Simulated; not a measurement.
**ZnO: element swaps in one structure**

Aim: put other elements on the sites of ZnO (O → Se), relax each crystal within the symmetry of the start, and see how size, gap and stability follow.

Computed with an electronic-structure code (DFT PBE, scalar-relativistic, plane waves, PAW, unless a step's input says otherwise).

1 further run of the same task is left out (set aside as unsound or not needed).

## 1. The starting structure

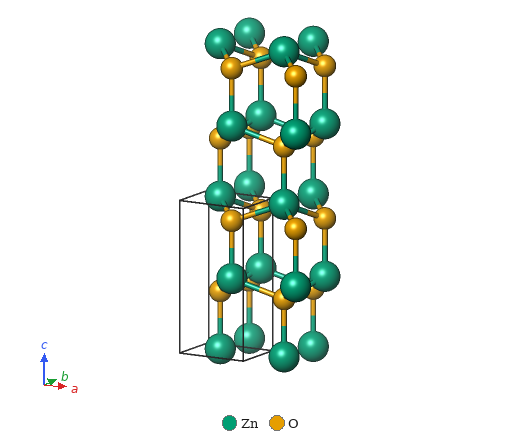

Start, viewed slightly off an axis; zinc teal, oxygen amber. 2×2×2 cells are drawn. Atoms on the faces are drawn again on the opposite ones.

Structure file:

```cif
data_structure
_symmetry_space_group_name_H-M 'P 1'
_symmetry_Int_Tables_number 1
_cell_length_a 3.2794
_cell_length_b 3.2794
_cell_length_c 5.2932
_cell_angle_alpha 90.000
_cell_angle_beta 90.000
_cell_angle_gamma 120.000
_cell_volume 49.30
loop_
_atom_site_label
_atom_site_type_symbol
_atom_site_fract_x
_atom_site_fract_y
_atom_site_fract_z
_atom_site_occupancy
Zn1 Zn 0.66667 0.33333 0.50060 1
Zn2 Zn 0.33333 0.66667 0.00060 1
O1 O 0.66667 0.33333 0.87971 1
O2 O 0.33333 0.66667 0.37971 1
```

It goes back to an entry of the Materials Project.

It is the result of an earlier relaxation at this level (volume 12.32 Å³/atom; gap on the mesh: 0.74 eV).

## 2. O → Se: the starting cell

ZnSe starts from the relaxed positions of ZnO, with all lengths scaled by 1.178, a guess from tabulated radii.

## 3. Probe: one point at the start (ZnSe)

input.yaml reads:

```yaml
crystal:
  lattice:
    - [3.862223889, 0.0, 0.0]
    - [-1.9311119445, 3.344784003, 0.0]
    - [0.0, 0.0, 6.233919427]
  atoms:
    - { symbol: Zn, position: [0.6666666667, 0.3333333333, 0.5006021997] }
    - { symbol: Zn, position: [0.3333333333, 0.6666666667, 0.0006021997] }
    - { symbol: Se, position: [0.6666666667, 0.3333333333, 0.8797078003] }
    - { symbol: Se, position: [0.3333333333, 0.6666666667, 0.3797078003] }
basis:
  ecutwfc: 420
kpoints:
  mp_grid: { grid: [6, 6, 4] }
hamiltonian:
  xc: pbe
scf:
  occupations: { method: gaussian, width: 0.1 }
output:
  forces: true
  stress: true
  eigenvalues: true
```

What it wrote, cut to the lines that bear on the results:

```text
[...]
SCF converged after 7 iterations
Free energy (F): -17578.568500 eV
[...]
E sigma→0 (E₀):  -17578.568500 eV
Fermi energy:    9.541236 eV
[...]
--- Forces (eV/Å), atoms counted from 1 ---
  atom   1  Zn    -0.00000000    -0.00000000     0.07959603
  atom   2  Zn     0.00000000     0.00000000     0.07959603
  atom   3  Se     0.00000000    -0.00000000    -0.07960130
  atom   4  Se     0.00000000     0.00000000    -0.07960130
[...]
--- Stress (GPa, compression-positive) ---
       12.393049       0.000000       0.000000
        0.000000      12.393049       0.000000
       -0.000000       0.000000      13.564729
  P = ⅓ Tr σ = 12.7836 GPa (127.836 kbar)
--- Band table (eV; the first three rows and the last of 21) ---
[...]
```

It took 4 s on 1 thread of an x86-64 CPU, shared host; peak memory 0.39 GiB.

The probe gives pressure 12.8 GPa, largest force 0.08 eV/Å, gap on this mesh 1.91 eV. With stress or forces this large, a rough relaxation on a coarse mesh goes ahead of the careful one.

## 4. Coarse relaxation (ZnSe)

input.yaml: that of step 3 with these lines changed.

```diff
@@ -22 +22,6 @@
   eigenvalues: true
+relax:
+  adjacent_minimum: "off"
+  f_tol: 0.05
+  max_steps: 60
+  cell: { stress_tol: 0.5 }
```

What it wrote:

```text
Warning: RAYON_NUM_THREADS=1 ignored (pool sized by the plan → 1); use --threads N
Engine: dft, x86_64-unknown-linux-gnu
Pseudopotentials: kind: paw
Pseudopotential: Zn, paw, valence charge 12, recommended cutoff 420 eV (normal), Zn.paw
Pseudopotential: Se, paw, valence charge 16, recommended cutoff 420 eV (normal), Se.paw
Functional definition: PBE
  parameter kappa = 0.804
  parameter beta = 0.06672455060314922
  exchange = pbe_x(kappa = kappa, mu = beta*pi^2/3)
  correlation = pbe_c(beta = beta)
Crystal: 4 atoms, lattice volume = 80.532 Å³
Basis set: ecut = 420 eV, 1557 PW (Γ), exchange–correlation on 54×54×90 points (8 copies of the dense FFT grid, shifted against one another)
Bands: 34, of which v1, the nominal top of the filled ones, is band 28 counted from 1 (27 counted from 0)
Symmetry: 12 space group operations
Space group: P63mc (ITA 186), of the structure as read, at distance tolerance 4.3e-5 Å
k-points: 21 of 144 (time reversal used)
Non-local potential: Zn, projectors of the file, l = 0: 2, l = 1: 2, l = 2: 3, l = 3: 1
Non-local potential: Se, projectors of the file, l = 0: 2, l = 1: 2, l = 2: 3, l = 3: 1
PAW form: soft (Blöchl's): semilocal exchange-correlation on the pseudo side does not see the compensation charge
PAW one-centre angular grid: Zn, 590 points (default); XC on 64 Gauss nodes
PAW one-centre angular grid: Se, 590 points (default); XC on 64 Gauss nodes
Initial density: superposition of atomic densities (neutral atoms: chi_scale 0, normalization atom), corrected by the library's trained network
Initial wavefunctions: pseudopotential atomic-orbital guess
Functional: x = pbe(κ = 0.804, μ = 0.2195149727645171), c = pbe(β = 0.06672455060314922)
SCF iter   1: F=—  HF=-17578.568524 eV  |F-HF|=—  |Δ(HF+E_count)|=         —  Δρ=5.35e-4  dr2=1.47e-4  ethr=1.77e-3  ⟨swp⟩=5.7  Hψ=2986  notcnv=0
preconditioner: auto → Resta (q_TF=auto, 2.568 Å⁻¹)  ε∞=5.5  [insulator: Δε(μ)=1.903 eV  Ē_g=11.728 eV  σ=0.100 eV  W_gap=1.00  n_scr=22 (ndim 8)  ℏωp=24.8 eV  f_vac=0.080  D(μ)=0.00/eV (n_scr^D=0)  ε∞_Penn≈5.5]
SCF iter   2: F=—  HF=-17578.568509 eV  |F-HF|=—  |Δ(HF+E_count)|=   1.42e-5  Δρ=4.16e-4  dr2=1.55e-4  ethr=2.63e-7  ⟨swp⟩=2.4  Hψ=1520  notcnv=0
SCF iter   3: F=—  HF=-17578.568495 eV  |F-HF|=—  |Δ(HF+E_count)|=   1.40e-5  Δρ=2.22e-4  dr2=3.93e-5  ethr=2.63e-7  ⟨swp⟩=2.0  Hψ=1268  notcnv=0
SCF iter   4: F=—  HF=-17578.568505 eV  |F-HF|=—  |Δ(HF+E_count)|=   9.79e-6  Δρ=8.56e-5  dr2=6.21e-6  ethr=7.01e-8  ⟨swp⟩=2.0  Hψ=1268  notcnv=0
SCF iter   5: F=—  HF=-17578.568500 eV  |F-HF|=—  |Δ(HF+E_count)|=   4.93e-6  Δρ=3.66e-5  dr2=8.92e-7  ethr=1.11e-8  ⟨swp⟩=2.0  Hψ=1268  notcnv=0
SCF iter   6: F=—  HF=-17578.568500 eV  |F-HF|=—  |Δ(HF+E_count)|=   1.71e-7  Δρ=1.69e-5  dr2=2.10e-7  ethr=1.59e-9  ⟨swp⟩=2.0  Hψ=1268  notcnv=0
SCF iter   7: F=-17578.568500 eV  HF=-17578.568500 eV  |F-HF|=2.89e-8  |Δ(HF+E_count)|=   2.29e-7  Δρ=4.54e-6  dr2=2.22e-8  ethr=1.79e-10  ⟨swp⟩=7.4  Hψ=3365  notcnv=0
SCF 1 converged in 7 iterations: F = -17578.568500 eV  dr2 = 2.22e-8
relax step   1: F+E_penalty+E_count = -17578.56850028 eV  Δ(F+E_penalty+E_count) = +0.000e0 eV  max|allowed force component| = 7.960e-2 eV/Å  Δτ_max = 0.0000 Å  P = +12.784 GPa  Ω = 80.532 Å³  (7 SCF iters, dr2 threshold 1.00e-7 eV, accepted)
Crystal: 4 atoms, lattice volume = 89.422 Å³
Basis set: ecut = 420 eV, 1761 PW (Γ), exchange–correlation on 54×54×90 points (8 copies of the dense FFT grid, shifted against one another)
Initial density: handed on by an earlier stage of this run
Initial wavefunctions: those handed on with the density
iter 1 solved again at ethr=2.39e-5 eV; its pass at ethr=3.10e-3 eV (dr2=1.34e-2 eV) is discarded
SCF iter   1: F=—  HF=-17578.997728 eV  |F-HF|=—  |Δ(HF+E_count)|=         —  Δρ=4.17e-3  dr2=1.34e-2  ethr=2.39e-5  ⟨swp⟩=2.0  Hψ=4224  notcnv=0
preconditioner: auto → Resta (q_TF=auto, 2.524 Å⁻¹)  ε∞=5.4  [insulator: Δε(μ)=1.431 eV  Ē_g=11.196 eV  σ=0.100 eV  W_gap=1.00  n_scr=22 (ndim 8)  ℏωp=23.6 eV  f_vac=0.124  D(μ)=0.00/eV (n_scr^D=0)  ε∞_Penn≈5.4]
SCF iter   2: F=—  HF=-17578.996492 eV  |F-HF|=—  |Δ(HF+E_count)|=   1.24e-3  Δρ=2.59e-3  dr2=5.87e-3  ethr=2.39e-5  ⟨swp⟩=1.0  Hψ=714  notcnv=0
SCF iter   3: F=—  HF=-17578.996682 eV  |F-HF|=—  |Δ(HF+E_count)|=   1.90e-4  Δρ=4.66e-4  dr2=3.33e-4  ethr=1.05e-5  ⟨swp⟩=2.7  Hψ=1224  notcnv=0
SCF iter   4: F=—  HF=-17578.996895 eV  |F-HF|=—  |Δ(HF+E_count)|=   2.13e-4  Δρ=2.45e-4  dr2=5.88e-5  ethr=5.95e-7  ⟨swp⟩=2.0  Hψ=1302  notcnv=0
SCF iter   5: F=—  HF=-17578.996973 eV  |F-HF|=—  |Δ(HF+E_count)|=   7.84e-5  Δρ=1.31e-4  dr2=1.41e-5  ethr=1.05e-7  ⟨swp⟩=2.0  Hψ=1302  notcnv=0
SCF iter   6: F=—  HF=-17578.996987 eV  |F-HF|=—  |Δ(HF+E_count)|=   1.32e-5  Δρ=8.94e-5  dr2=4.58e-6  ethr=2.52e-8  ⟨swp⟩=3.0  Hψ=1526  notcnv=0
SCF iter   7: F=—  HF=-17578.996989 eV  |F-HF|=—  |Δ(HF+E_count)|=   2.37e-6  Δρ=3.44e-5  dr2=8.03e-7  ethr=8.18e-9  ⟨swp⟩=2.0  Hψ=1066  notcnv=0
SCF iter   8: F=-17578.996990 eV  HF=-17578.996990 eV  |F-HF|=9.20e-8  |Δ(HF+E_count)|=   1.24e-6  Δρ=9.02e-6  dr2=7.31e-8  ethr=7.14e-10  ⟨swp⟩=6.8  Hψ=3471  notcnv=0
SCF 2 converged in 8 iterations: F = -17578.996990 eV  dr2 = 7.31e-8
relax step   2: F+E_penalty+E_count = -17578.99699037 eV  Δ(F+E_penalty+E_count) = -4.285e-1 eV  max|allowed force component| = 3.203e-2 eV/Å  Δτ_max = 0.0145 Å  P = +3.397 GPa  Ω = 89.422 Å³  energy of the carried Pulay correction = -3.743e-3 eV  (8 SCF iters, dr2 threshold 4.00e-7 eV, accepted)
Crystal: 4 atoms, lattice volume = 94.612 Å³
Basis set: ecut = 420 eV, 1811 PW (Γ), exchange–correlation on 54×54×90 points (8 copies of the dense FFT grid, shifted against one another)
iter 1 solved again at ethr=6.89e-6 eV; its pass at ethr=3.10e-3 eV (dr2=3.86e-3 eV) is discarded
SCF iter   1: F=—  HF=-17579.044683 eV  |F-HF|=—  |Δ(HF+E_count)|=         —  Δρ=1.80e-3  dr2=3.69e-3  ethr=6.89e-6  ⟨swp⟩=2.0  Hψ=4048  notcnv=0
preconditioner: auto → Resta (q_TF=auto, 2.500 Å⁻¹)  ε∞=5.4  [insulator: Δε(μ)=1.187 eV  Ē_g=10.940 eV  σ=0.100 eV  W_gap=1.00  n_scr=22 (ndim 8)  ℏωp=22.9 eV  f_vac=0.130  D(μ)=0.00/eV (n_scr^D=0)  ε∞_Penn≈5.4]
SCF iter   2: F=—  HF=-17579.044238 eV  |F-HF|=—  |Δ(HF+E_count)|=   4.46e-4  Δρ=1.25e-3  dr2=1.48e-3  ethr=6.59e-6  ⟨swp⟩=1.7  Hψ=945  notcnv=0
SCF iter   3: F=—  HF=-17579.044415 eV  |F-HF|=—  |Δ(HF+E_count)|=   1.78e-4  Δρ=6.70e-4  dr2=3.75e-4  ethr=2.64e-6  ⟨swp⟩=2.0  Hψ=983  notcnv=0
SCF iter   4: F=—  HF=-17579.044265 eV  |F-HF|=—  |Δ(HF+E_count)|=   1.50e-4  Δρ=1.90e-4  dr2=5.35e-5  ethr=6.70e-7  ⟨swp⟩=2.0  Hψ=1056  notcnv=0
SCF iter   5: F=—  HF=-17579.044339 eV  |F-HF|=—  |Δ(HF+E_count)|=   7.35e-5  Δρ=6.04e-5  dr2=4.26e-6  ethr=9.55e-8  ⟨swp⟩=2.0  Hψ=1092  notcnv=0
SCF iter   6: F=—  HF=-17579.044347 eV  |F-HF|=—  |Δ(HF+E_count)|=   7.75e-6  Δρ=2.38e-5  dr2=7.01e-7  ethr=7.60e-9  ⟨swp⟩=2.0  Hψ=1302  notcnv=0
SCF iter   7: F=-17579.044348 eV  HF=-17579.044348 eV  |F-HF|=2.22e-7  |Δ(HF+E_count)|=   1.64e-6  Δρ=7.66e-6  dr2=6.25e-8  ethr=7.14e-10  ⟨swp⟩=7.2  Hψ=3681  notcnv=0
SCF 3 converged in 7 iterations: F = -17579.044348 eV  dr2 = 6.25e-8
relax step   3: F+E_penalty+E_count = -17579.04434845 eV  Δ(F+E_penalty+E_count) = -4.736e-2 eV  max|allowed force component| = 8.772e-3 eV/Å  Δτ_max = 0.0013 Å  P = -0.181 GPa  Ω = 94.612 Å³  energy of the carried Pulay correction = -5.753e-3 eV  (7 SCF iters, dr2 threshold 4.00e-7 eV, accepted)
Basis set: ecut = 420 eV, 1811 PW (Γ), exchange–correlation on 60×60×90 points (8 copies of the dense FFT grid, shifted against one another)
Initial wavefunctions: pseudopotential atomic-orbital guess (no wavefunctions were taken with the density)
iter 1 solved again at ethr=3.10e-7 eV; its pass at ethr=3.10e-3 eV (dr2=1.74e-4 eV) is discarded
SCF iter   1: F=—  HF=-17579.010090 eV  |F-HF|=—  |Δ(HF+E_count)|=         —  Δρ=1.62e-3  dr2=9.34e-5  ethr=3.10e-7  ⟨swp⟩=2.7  Hψ=4510  notcnv=0
preconditioner: auto → Resta (q_TF=auto, 2.500 Å⁻¹)  ε∞=5.4  [insulator: Δε(μ)=1.182 eV  Ē_g=10.969 eV  σ=0.100 eV  W_gap=1.00  n_scr=22 (ndim 8)  ℏωp=22.9 eV  f_vac=0.122  D(μ)=0.00/eV (n_scr^D=0)  ε∞_Penn≈5.4]
SCF iter   2: F=—  HF=-17579.038946 eV  |F-HF|=—  |Δ(HF+E_count)|=   2.89e-2  Δρ=8.29e-4  dr2=2.99e-5  ethr=1.67e-7  ⟨swp⟩=2.0  Hψ=1092  notcnv=0
SCF iter   3: F=—  HF=-17579.049542 eV  |F-HF|=—  |Δ(HF+E_count)|=   1.06e-2  Δρ=1.69e-4  dr2=2.52e-6  ethr=5.34e-8  ⟨swp⟩=2.0  Hψ=1092  notcnv=0
SCF iter   4: F=—  HF=-17579.049944 eV  |F-HF|=—  |Δ(HF+E_count)|=   4.02e-4  Δρ=5.18e-5  dr2=8.04e-7  ethr=4.49e-9  ⟨swp⟩=2.5  Hψ=1295  notcnv=0
SCF iter   5: F=—  HF=-17579.049969 eV  |F-HF|=—  |Δ(HF+E_count)|=   2.54e-5  Δρ=1.71e-5  dr2=2.00e-7  ethr=1.44e-9  ⟨swp⟩=2.3  Hψ=1187  notcnv=0
SCF iter   6: F=—  HF=-17579.049972 eV  |F-HF|=—  |Δ(HF+E_count)|=   2.89e-6  Δρ=7.97e-6  dr2=6.48e-8  ethr=3.57e-10  ⟨swp⟩=2.5  Hψ=1202  notcnv=0
SCF iter   7: F=-17579.049972 eV  HF=-17579.049972 eV  |F-HF|=1.28e-8  |Δ(HF+E_count)|=   6.09e-7  Δρ=1.81e-6  dr2=3.39e-9  ethr=7.14e-12  ⟨swp⟩=3.0  Hψ=3025  notcnv=0
the search or the solves at the SCF's close seem to have found levels that the self-consistency loop had missed (the run counts 2). By its estimate they hold under 1e-12 electrons; where the run keeps them, the occupations were computed again with them
SCF 4 converged in 7 iterations: F = -17579.049972 eV  dr2 = 3.39e-9
relax step   4: F+E_penalty+E_count = -17579.04997248 eV  Δ(F+E_penalty+E_count) = -5.624e-3 eV  max|allowed force component| = 8.738e-3 eV/Å  Δτ_max = 0.0000 Å  P = -0.174 GPa  Ω = 94.612 Å³  stress off target by 1.84e-1 GPa  SCF on the basis re-selected at this cell (its energy is not comparable with the rows above)  (7 SCF iters)
basis re-selected at this cell: Δ(F+E_penalty+E_count) = -5.624e-3 eV, ΔP = +0.006 GPa vs the last step (what re-selecting the basis moved, of the pressure what is left beyond the Pulay correction that the steps carried, after the strain that the cell walked since its last selection, with what the two solves' SCF thresholds leave and, on support functions, any second-order correction that the steps lacked; it is no measure of the basis error at this ecutwfc). The dense FFT grid was sized anew with the basis: this SCF ran on 30×30×45 points, the steps before it on 27×27×45, so part of this shift can come from that change (see relax.cell in the input reference). This SCF's stress stands 1.84e-1 GPa from its target on what of the cell is left free (relax.cell.stress_tol is 5.00e-1 GPa) and its largest allowed force component is 8.74e-3 eV/Å (relax.f_tol is 5.00e-2 eV/Å): within both
SCF converged after 7 iterations
Free energy (F): -17579.049972 eV
Harris-Foulkes:  -17579.049972 eV  (|F-HF|=1.28e-8)
Internal energy: -17579.049972 eV  (E = F + TS)
E sigma→0 (E₀):  -17579.049972 eV
Fermi energy:    6.878824 eV
--- Per-component energies (eV) ---
  E_band       = -785.805872
  E_kinetic    = 498.582061
  E_local      = -8912.353780  (includes V_loc(G=0)·N_el)
  E_nonlocal   = 37.567073
  E_hartree    = 4123.867944
  E_xc         = -481.945333
  E_vxc        = -299.163540  (∫ρ·V_xc dr)
  E_paw        = -7479.763822  (= ΣΔE_a)
  E_vpaw       = -358.173978  (= ΣTr[D̂ρ^β])
  E_aug_tail   = -0.001843  (compensation charges beyond the density's cutoff)
  E_ewald      = -5365.002273
  E_smearing   = -0.000000  (= −TS)
  E_closure    = 0.000000  (closes the sum)
  Σ components = -17579.049972   (vs F -17579.049972, Δ=0.00e0)
--- Forces (eV/Å), atoms counted from 1 ---
  atom   1  Zn    -0.00000000     0.00000000    -0.00873728
  atom   2  Zn     0.00000000    -0.00000000    -0.00873728
  atom   3  Se     0.00000000     0.00000000     0.00873898
  atom   4  Se    -0.00000000    -0.00000000     0.00873898
  max |Σ_I F_I| component: 3.40e-6 eV/Å
--- Stress (GPa, compression-positive) ---
       -0.183607       0.000000      -0.000000
        0.000000      -0.183607       0.000000
       -0.000000       0.000000      -0.156075
  P = ⅓ Tr σ = -0.1744 GPa (-1.744 kbar)
--- Band table (eV; the first three rows and the last of 21) ---
  k-point 0: bands = ["-40.5048", "-40.5048", "-40.5026", "-40.5026", "-40.5025", "-40.5025", "-40.4987", "-40.4987", "-40.4986", "-40.4986", "-6.7633", "-6.0369", "-0.1425", "-0.1323", "-0.1323", "-0.0726", "-0.0726", "0.1676", "0.1676", "0.2135", "0.2135", "0.3333", "1.2657", "5.4442", "5.4442", "6.2054", "6.2883", "6.2883", "7.4636", "8.5732", "11.9998", "11.9998", "12.2733", "13.3804"]
  k-point 1: bands = ["-40.5048", "-40.5048", "-40.5026", "-40.5026", "-40.5025", "-40.5025", "-40.4987", "-40.4987", "-40.4987", "-40.4987", "-6.6693", "-6.1578", "-0.1385", "-0.1259", "-0.1259", "-0.0838", "-0.0838", "0.0950", "0.1760", "0.1760", "0.2086", "0.2086", "1.9416", "4.9250", "5.5567", "5.5567", "6.1516", "6.1516", "8.5391", "8.7189", "11.9811", "12.1167", "12.1167", "13.0540"]
  k-point 2: bands = ["-40.5048", "-40.5048", "-40.5025", "-40.5025", "-40.5025", "-40.5025", "-40.4987", "-40.4987", "-40.4987", "-40.4987", "-6.4268", "-6.4268", "-0.1072", "-0.1072", "-0.1072", "-0.1072", "-0.0895", "-0.0895", "0.1940", "0.1940", "0.1940", "0.1940", "3.2951", "3.2951", "5.8422", "5.8422", "5.8422", "5.8422", "8.9979", "8.9979", "12.4947", "12.4947", "12.4947", "12.4947"]
  k-point 20: bands = ["-40.5047", "-40.5047", "-40.5026", "-40.5026", "-40.5025", "-40.5025", "-40.4986", "-40.4986", "-40.4986", "-40.4986", "-5.8431", "-5.8431", "-0.0273", "-0.0273", "-0.0121", "-0.0121", "0.1363", "0.1363", "0.1689", "0.1689", "0.4197", "0.4197", "1.6385", "1.6385", "3.4560", "3.4560", "5.0284", "5.0284", "10.0086", "10.0086", "12.2872", "12.2872", "13.1801", "13.1801"]
--- Relaxed structure (3 steps of the walk, 3 accepted, 1 SCFs on fresh bases) ---
  F+E_penalty+E_count = -17579.04997248 eV   max|allowed force component| = 8.738e-3 eV/Å   (the final SCF, on the basis selected at the relaxed cell)
  cell:  # Å, volume = 94.6124 Å³
    - [4.052546656822097, 0.0, 4.593295943582595e-34]
    - [-2.0262733284110483, 3.5096083548296333, -2.2966479717912976e-34]
    - [7.4139246298266424e-34, 0.0, 6.6521410268644265]
  atoms:
    - { symbol: Zn, position: [0.6666666666666665, 0.33333333333333326, 0.5031359145098857] }
    - { symbol: Zn, position: [0.33333333333333326, 0.6666666666666665, 0.003135914509885753] }
    - { symbol: Se, position: [0.6666666666666665, 0.33333333333333326, 0.8771740854901142] }
    - { symbol: Se, position: [0.33333333333333326, 0.6666666666666665, 0.3771740854901142] }
```

Wall time 25 s (1 thread of an x86-64 CPU, shared host); peak memory 0.42 GiB.

Step by step:

```csv
step,energy from step 1 (eV/cell),largest force component (eV/Å),pressure (GPa),volume (Å³)
1,0.0000,0.0796,12.78,80.53
2,-0.4285,0.0320,3.40,89.42
3,-0.4758,0.0088,-0.18,94.61
4,-0.4815,0.0087,-0.17,94.61
```

Step 1 is the start. Step 4 repeats the geometry before it on a plane-wave basis chosen anew for that cell, so its energy need not be comparable with the rows above.

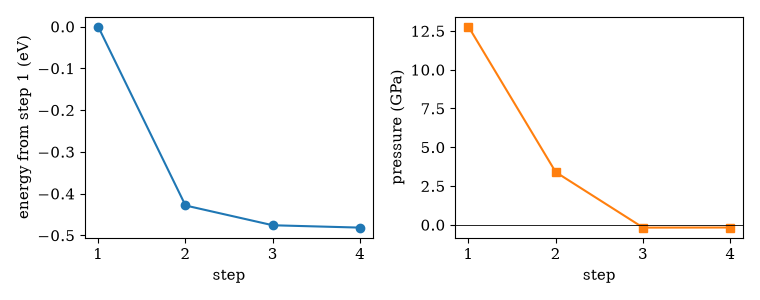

Energy and pressure along the relaxation.

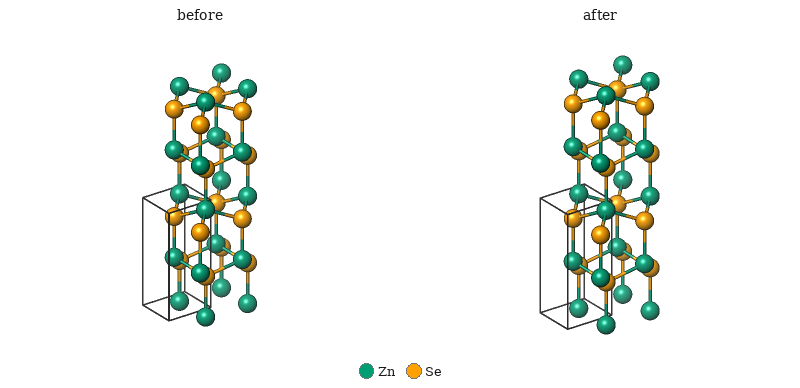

Before and after, at one scale.

|  | before | after | change |
| --- | --- | --- | --- |
| a (Å) | 3.862 | 4.053 | +4.9 % |
| b (Å) | 3.862 | 4.053 | +4.9 % |
| c (Å) | 6.234 | 6.652 | +6.7 % |
| volume (Å³/atom) | 20.13 | 23.65 | +17.5 % |
| shortest distance (Å) | 2.354 | 2.485 | +5.6 % |
| space group (0.01 Å) | P6_3mc | P6_3mc | same |

The run keeps the 12 symmetry operations of the start, so it could not have lowered the symmetry.

(Continued in part 2 of 2.)

Hardware for the timed run behind this: 2 threads of AMD EPYC 7R43 (Zen 3). The machine was shared with other jobs. The program was a development build.
